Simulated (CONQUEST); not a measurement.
**A series of single points on PdTe**

System: PdTe (P6₃/mmc, 8 atoms in the cell).
Method: Kohn-Sham DFT of a periodic cell, PBEsol, PseudoDojo NC PBEsol, no spin polarisation (CONQUEST 1.3).

The 7 runs differ only in the geometry, by an even scaling of the cell at fixed fractional positions. The structure derives from an entry of the Crystallography Open Database.

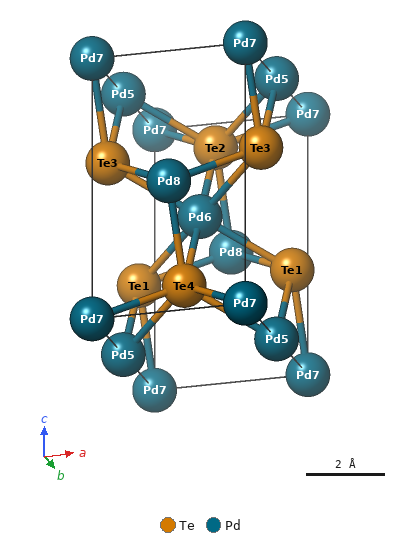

Figure 1. The structure of run 4 (ball-and-stick view of the cell of the calculation, seen at an oblique angle; atoms are numbered from 1 in the order of the input). An atom can appear more than once, as a periodic image.

**Input of run 4**
```
IO.Title TePd
IO.Coordinates coords.dat
IO.FractionalAtomicCoords T
IO.Iprint 2
IO.Iprint_init 1
General.NumberOfSpecies 2
General.PseudopotentialType hamann
AtomMove.TypeOfRun static
AtomMove.FullStress T
Grid.PointsAlongX 40
Grid.PointsAlongY 60
Grid.PointsAlongZ 72
DM.SolutionMethod diagon
Diag.MPMesh T
Diag.GammaCentred T
Diag.MPMeshX 7
Diag.MPMeshY 5
Diag.MPMeshZ 4
Diag.kT 0.00183747
minE.SCTolerance 1e-6
SC.MaxIters 100
IO.AtomChargeOutput T
%block ChemicalSpeciesLabel
1 127.600 Te
2 106.420 Pd
%endblock
```

Command:
```bash
OMP_NUM_THREADS=1 Conquest
```

Lattice vectors (Å) and fractional positions of run 4:
```
   4.152100    0.000000    0.000000
   0.000000    5.671900    0.000000
   0.000000    0.000000    7.191648
Te  0.000000  0.750000  0.333333
Te  0.500000  0.750000  0.833333
Te  0.000000  0.250000  0.666667
Te  0.500000  0.250000  0.166667
Pd  0.000000  0.500000  0.000000
Pd  0.500000  0.500000  0.500000
Pd  0.000000  0.000000  0.000000
Pd  0.500000  0.000000  0.500000
```

Run 5 has the same physical settings and fractional positions; its lattice vectors (Å) are:
```
   4.179598    0.000000    0.000000
   0.000000    5.709463    0.000000
   0.000000    0.000000    7.239276
```

**Results, with one run withheld**

```tsv
run	volume per atom (Å³)	free energy per atom, from the lowest run given (meV)	pressure (GPa)
1	19.900	47.43	10.91
2	20.324	23.42	7.42
3	20.747	8.05	4.42
4	21.171	0.00	1.80
5	21.594	?	?
6	22.018	3.39	−2.76
7	22.441	13.00	−4.46
```

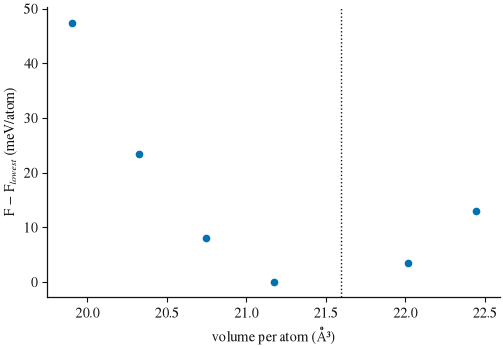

Figure 2. Free energy per atom of the runs given; the dotted line marks run 5.

Estimate the energy of run 5 from the others.

A cubic polynomial in V^(−2/3) (the Birch–Murnaghan form), fitted to the 6 runs given, misses them by at most 0.07 meV per atom. With x = V^(−2/3) − 0.13109 Å⁻², it reads F = 1.3384 + 3458.3 x + 1.0729e+06 x² + 5.8341e+06 x³ (meV per atom). At run 5 it gives −1.21 meV per atom, and the run itself gives −1.32. The slope of the fit gives a pressure −dF/dV of −0.66 GPa there, and the run prints −0.72 GPa. The two needn't agree exactly: the fit is approximate, and the printed stress carries an error of its own. The fit has its minimum at 21.469 Å³ per atom, where V d²F/dV² gives 116 GPa. Cell shape and fractional positions are held, so this is the stiffness under even scaling; the relaxed bulk modulus wasn't computed.

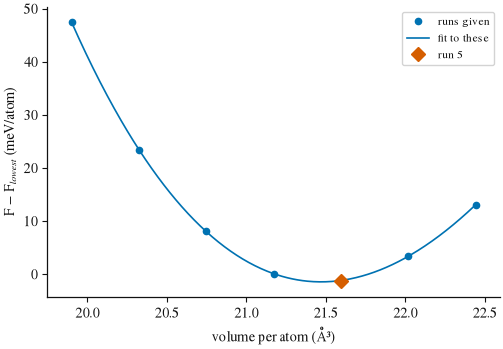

Figure 3. The fit and the withheld run.

**Some lines of the output (run 5)**
```
[...]
          DFT Total Energy                 :      -960.336368633462826 Ha
          Free Energy (E-TS)               :      -960.355943328774401 Ha
          DFT Total Energy                 :      -960.345101386677470 Ha
          Free Energy (E-TS)               :      -960.355933355147727 Ha
          DFT Total Energy                 :      -960.340626603735132 Ha
          Free Energy (E-TS)               :      -960.352858996350619 Ha
          DFT Total Energy                 :      -960.350986740101462 Ha
          Free Energy (E-TS)               :      -960.352768270037586 Ha
          DFT Total Energy                 :      -960.351205526323156 Ha
          Free Energy (E-TS)               :      -960.352768238518138 Ha
          DFT Total Energy                 :      -960.351205893285965 Ha
      | Free Energy as E-TS      =      -960.352768238518138 Ha
      |* DFT total energy        =      -960.351205893285965 Ha
    force: Average pressure:     -0.72010554 GPa
```

Notes: With a small basis of atomic orbitals these values can differ much from converged plane-wave results.

Cost: 7 timed runs behind this (PBEsol equation of state) took 86 s to 2 min of wall time each (median 94 s), on one thread of Intel Xeon 6975P-C (Granite Rapids). The hosts were shared with other jobs, which can slow a run.
